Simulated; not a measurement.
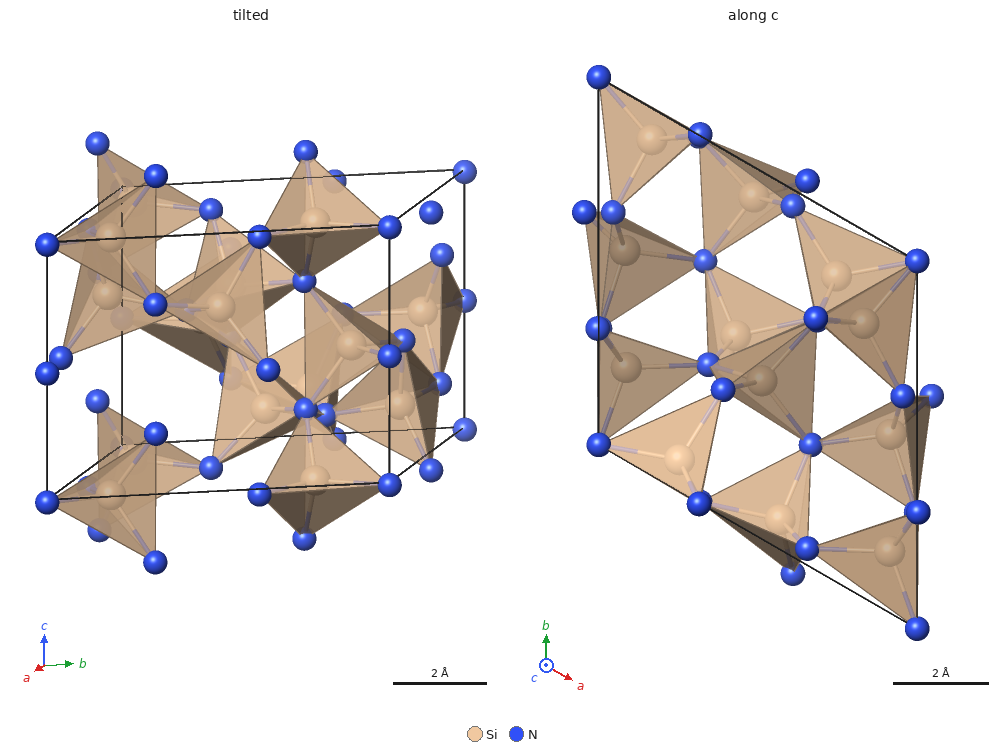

Drawn in the polyhedral manner and seen slightly off an axis and along the c axis. One conventional unit cell is outlined, and atoms on its boundary appear in each equivalent place. Some atoms of the next cells are drawn as well.

Si$_{3}$N$_{4}$, space group P31c (No. 159), a = 7.752 Å, b = 7.752 Å, c = 5.619 Å, α = 90.00°, β = 90.00°, γ = 120.00°. Origin of the cell: a structure listed in the Materials Project. Earlier steps of the study may have refined or changed the cell and positions. It went into a calculation with the program.

This one geometry was computed with an electronic-structure code (DFT, plane waves, PAW) at four levels of theory: PBE0, PBE, HSE06 and r2SCAN. It was relaxed beforehand with r2SCAN.

Q: Which level gives the highest pressure at this volume, and what does that say about its equilibrium volume?

A: Highest: PBE (5.6 GPa), which points to the largest equilibrium volume. Lowest, with the smallest volume: PBE0 (-0.8 GPa) and HSE06 (-0.7 GPa). Levels within 0.5 GPa of each other can't be told apart.

Q: How does the band gap change with the level of theory?

A: PBE: a gap of 4.73 eV, indirect; r2SCAN: a gap of 5.34 eV, indirect; HSE06: a gap of 6.14 eV, indirect; PBE0: a gap of 6.90 eV, indirect.

Q: Collect the results in a table.

A:
| level | cutoff (eV) | k-mesh of the run's cell | gap (eV) | pressure (GPa) |
| --- | --- | --- | --- | --- |
| PBE0 | 420 | 3×3×4 | 6.90 | -0.8 |
| PBE | 420 | 6×6×4 | 4.73 | 5.6 |
| HSE06 | 420 | 3×3×4 | 6.14 | -0.7 |
| r2SCAN | 500 | 6×6×4 | 5.34 | 0.0 |

Gaps are taken on the k-mesh, the band path or extra points of each run.

Wall time of the runs with 28 atoms in the input: PBE band structure, 6.2 s; r2SCAN single point, 8.1 s; HSE06 single point, 81 s; PBE0 single point, 95 s. They ran on one NVIDIA H100 GPU, with 4 threads of AMD EPYC 7R13 (Zen 3). This isn't a like-for-like benchmark. The hosts were shared, so the times are rough. The program was a development build.
